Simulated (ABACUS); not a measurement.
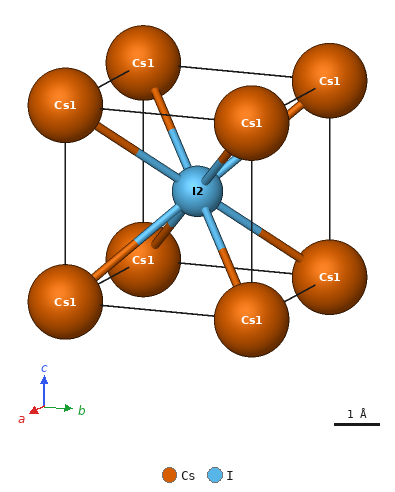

**Figure 1.** The structure as given in the input (ball-and-stick view of the cell of the calculation, seen slightly off an axis; atoms are numbered from 1 in the order of the input).

## Band-structure run of CsI (part 1 of 2)

- system: CsI (2 atoms in the cell)
- method: Kohn-Sham DFT of a periodic cell, PBEsol, GBRV ultrasoft 1.5 PBEsol, no spin polarisation (ABACUS 3.10.1)

The structure derives from an entry of the Crystallography Open Database.

### Log
```
ABACUS v3.10.1

               Atomic-orbital Based Ab-initio Computation at UStc

 ------------------------------------------------------------------------------------

 READING GENERAL INFORMATION
                           global_out_dir = OUT.CsI/
                           global_in_card = INPUT
                               pseudo_dir = ./
                              orbital_dir =
                                    DSIZE = 4
                                    GSIZE = 1

 READING UNITCELL INFORMATION
                                    ntype = 2
                  lattice constant (Bohr) = 1.88973
              lattice constant (Angstrom) = 1

 READING ATOM TYPE 1
                               atom label = Cs
                      L=0, number of zeta = 1
                      L=1, number of zeta = 1
                      L=2, number of zeta = 1
             number of atom for this type = 1

 READING ATOM TYPE 2
                               atom label = I
                      L=0, number of zeta = 1
                      L=1, number of zeta = 1
                      L=2, number of zeta = 1
             number of atom for this type = 1

                        TOTAL ATOM NUMBER = 2
CARTESIAN COORDINATES ( UNIT =       1.889726124600 Bohr ).
    atom                   x                   y                   z     mag                  vx                  vy                  vz
tauc_Cs1            0.0000000000        0.0000000000        0.0000000000  0.0000        0.0000000000        0.0000000000        0.0000000000
tauc_I1            2.2833500000        2.2833500000        2.2833500000  0.0000        0.0000000000        0.0000000000        0.0000000000

                          Volume (Bohr^3) = 642.694
                             Volume (A^3) = 95.2373

 Lattice vectors: (Cartesian coordinate: in unit of a_0)
              +4.5667                  +0                  +0
                   +0             +4.5667                  +0
                   +0                  +0             +4.5667
 Reciprocal vectors: (Cartesian coordinate: in unit of 2 pi/a_0)
            +0.218977                  -0                  +0
                   -0           +0.218977                  -0
                   +0                  -0           +0.218977
 The esolver type has been set to : ksdft_pw

                PAO radial cut off (Bohr) = 10

 Read in pseudopotential file is cs_pbesol_v1.uspp.F.UPF
                     pseudopotential type = US
          exchange-correlation functional = PBEsol
                 nonlocal core correction = 1
                        valence electrons = 9
                                     lmax = 2
                           number of zeta = 5
                     number of projectors = 6
                           L of projector = 0
                           L of projector = 0
                           L of projector = 1
                           L of projector = 1
                           L of projector = 2
                           L of projector = 2
 XC functional updated to : pbesol
          exchange-correlation functional = PBESOL
                PAO radial cut off (Bohr) = 10

 Read in pseudopotential file is i_pbesol_v1.uspp.F.UPF
                     pseudopotential type = US
          exchange-correlation functional = PBEsol
                 nonlocal core correction = 1
                        valence electrons = 7
                                     lmax = 2
                           number of zeta = 2
                     number of projectors = 6
                           L of projector = 0
                           L of projector = 0
                           L of projector = 1
                           L of projector = 1
                           L of projector = 2
                           L of projector = 2
 XC functional updated to : pbesol
          exchange-correlation functional = PBESOL
     initial pseudo atomic orbital number = 17

 SETUP THE ELECTRONS NUMBER
            electron number of element Cs = 9
      total electron number of element Cs = 9
             electron number of element I = 7
       total electron number of element I = 7
            AUTOSET number of electrons:  = 16
                           occupied bands = 8
                                   NBANDS = 18
                                   NLOCAL = 18

%%%%%%%%%%%%%%%%%%%%%%%%%%%%%%%%%%%%%%%%%%%%%%%%%%%%%%%%%%%%%%%%%%%%%%%%%%%%%%%%%%%%%%%%%%%%%%%%%%%%%%%%%%
 Warning: the number of valence electrons in pseudopotential > 1 for Cs: [Xe] 6s1
 Pseudopotentials with additional electrons can yield (more) accurate outcomes, but may be less efficient.
 If you're confident that your chosen pseudopotential is appropriate, you can safely ignore this warning.
%%%%%%%%%%%%%%%%%%%%%%%%%%%%%%%%%%%%%%%%%%%%%%%%%%%%%%%%%%%%%%%%%%%%%%%%%%%%%%%%%%%%%%%%%%%%%%%%%%%%%%%%%%

 SETUP THE PLANE WAVE BASIS
 energy cutoff for charge/potential (unit:Ry) = 160
            fft grid for charge/potential = [ 36, 36, 36 ]
                        fft grid division = [ 1, 1, 1 ]
        big fft grid for charge/potential = [ 50, 50, 50 ]
                                     nbxx = 125000
                                     nrxx = 46656

 SETUP PLANE WAVES FOR CHARGE/POTENTIAL
                    number of plane waves = 21975
                         number of sticks = 949

 PARALLEL PW FOR CHARGE/POTENTIAL
     PROC   COLUMNS(POT)             PW
        1            949          21975
 --------------- sum -------------------
        1            949          21975
                            number of |g| = 254
                                  max |g| = 14.4332
                                  min |g| = 0

 energy cutoff for dense charge/potential (unit:Ry) = 320
      fft grid for dense charge/potential = [ 50, 50, 50 ]
                                     nrxx = 125000

 SETUP PLANE WAVES FOR dense CHARGE/POTENTIAL
                    number of plane waves = 62213
                         number of sticks = 1893

 PARALLEL PW FOR dense CHARGE/POTENTIAL
     PROC   COLUMNS(POT)             PW
        1           1893          62213
 --------------- sum -------------------
        1           1893          62213
                            number of |g| = 506
                                  max |g| = 28.9143
                                  min |g| = 0

----------- Double Check Mixing Parameters Begin ------------
mixing_type: broyden
mixing_beta: 0.7
mixing_gg0: 1
mixing_gg0_min: 0.1
mixing_ndim: 8
----------- Double Check Mixing Parameters End ------------

 LATTICE VECTORS: (CARTESIAN COORDINATE: IN UNIT OF A0)
              +4.5667                  +0                  +0
                   +0             +4.5667                  +0
                   +0                  +0             +4.5667
                       right hand lattice = 1
                                   NORM_A = 4.5667
                                   NORM_B = 4.5667
                                   NORM_C = 4.5667
                           ALPHA (DEGREE) = 90
                           BETA  (DEGREE) = 90
                           GAMMA (DEGREE) = 90

 The lattice vectors have been changed (STRU_SIMPLE.cif)

(for optimal symmetric configuration:)
                             BRAVAIS TYPE = 1
                     BRAVAIS LATTICE NAME = 01. Cubic P (simple)
                                    ibrav = 1
                                    IBRAV = 1
                                  BRAVAIS = SIMPLE CUBIC
                       LATTICE CONSTANT A = 4.5667
Original cell was already a primitive cell.
                        ROTATION MATRICES = 48
              PURE POINT GROUP OPERATIONS = 48
                   SPACE GROUP OPERATIONS = 48
                              POINT GROUP = O_h
               POINT GROUP IN SPACE GROUP = O_h

 SETUP K-POINTS
                                    nspin = 1
                   Input type of k points = Monkhorst-Pack(Gamma)
                                   nkstot = 125
                       right hand lattice = 1
(for reciprocal lattice: )
                             BRAVAIS TYPE = 1
                     BRAVAIS LATTICE NAME = 01. Cubic P (simple)
                                    ibrav = 1
                       right hand lattice = 1
(for k-lattice: )
                             BRAVAIS TYPE = 1
                     BRAVAIS LATTICE NAME = 01. Cubic P (simple)
                                    ibrav = 1
                       right hand lattice = 1
                        ROTATION MATRICES = 48
                               nkstot_ibz = 10
K-POINTS REDUCTION ACCORDING TO SYMMETRY
     IBZ    DIRECT_X    DIRECT_Y    DIRECT_Z  WEIGHT  ibz2bz
       1  0.00000000  0.00000000  0.00000000  0.0080       0
       2  0.20000000  0.00000000  0.00000000  0.0480       1
       3  0.40000000  0.00000000  0.00000000  0.0480       2
       4  0.20000000  0.20000000  0.00000000  0.0960       6
       5  0.40000000  0.20000000  0.00000000  0.1920       7
       6  0.40000000  0.40000000  0.00000000  0.0960      12
       7  0.20000000  0.20000000  0.20000000  0.0640      31
       8  0.40000000  0.20000000  0.20000000  0.1920      32
       9  0.40000000  0.40000000  0.20000000  0.1920      37
      10  0.40000000  0.40000000  0.40000000  0.0640      62

                               nkstot now = 10
[... K-POINTS DIRECT COORDINATES: 10 rows ...]

           k-point number in this process = 3
       minimum distributed K point number = 2
[... stars of the k points ...]

[... K-POINTS CARTESIAN COORDINATES: 3 rows ...]

[... K-POINTS DIRECT COORDINATES: 3 rows ...]

 SETUP PLANE WAVES FOR WAVE FUNCTIONS
     energy cutoff for wavefunc (unit:Ry) = 40
              fft grid for wave functions = [ 36, 36, 36 ]
                    number of plane waves = 3119
                         number of sticks = 261

 PARALLEL PW FOR WAVE FUNCTIONS
     PROC   COLUMNS(POT)             PW
        1            261           3119
 --------------- sum -------------------
        1            261           3119

 SETUP NONLOCAL PSEUDOPOTENTIALS IN PLANE WAVE BASIS
 Cs non-local projectors:
 projector 1 L=0
 projector 2 L=0
 projector 3 L=1
 projector 4 L=1
 projector 5 L=2
 projector 6 L=2
 I non-local projectors:
 projector 1 L=0
 projector 2 L=0
 projector 3 L=1
 projector 4 L=1
 projector 5 L=2
 projector 6 L=2
      TOTAL NUMBER OF NONLOCAL PROJECTORS = 36

 Init Non-Local PseudoPotential table :
 Init Non-Local-Pseudopotential done.

                                     npwx = 2777

 Make real space PAO into reciprocal space.
       max mesh points in Pseudopotential = 771
     dq(describe PAO in reciprocal space) = 0.01
                                    max q = 763

 number of pseudo atomic orbitals for Cs is 5
WARNING: norm of atomic wavefunction # 3 of atomic type Cs is 0.93443, renormalized
WARNING: norm of atomic wavefunction # 4 of atomic type Cs is 0.980948, renormalized
WARNING: norm of atomic wavefunction # 5 of atomic type Cs is 0.879656, renormalized

 number of pseudo atomic orbitals for I is 2
WARNING: norm of atomic wavefunction # 2 of atomic type I is 0.99999, renormalized

 -------------------------------------------
 SELF-CONSISTENT
 -------------------------------------------
                                 init_chg = atomic

 PW ALGORITHM --------------- ION=   1  ELEC=   1--------------------------------

 Notice: Threshold on eigenvalues was too large.
 hsover_error=0.16 > DRHO=0.0255176
 Origin diag ethr = 0.01
 New diag ethr = 0.000159485

 Density error is 0.0252235838473
                          Error Threshold = 0.000159485069281
----------------------------------------------------------
     Energy           Rydberg                 eV
```

Launch command: `OMP_NUM_THREADS=1 mpirun -np 4 abacus > log`.
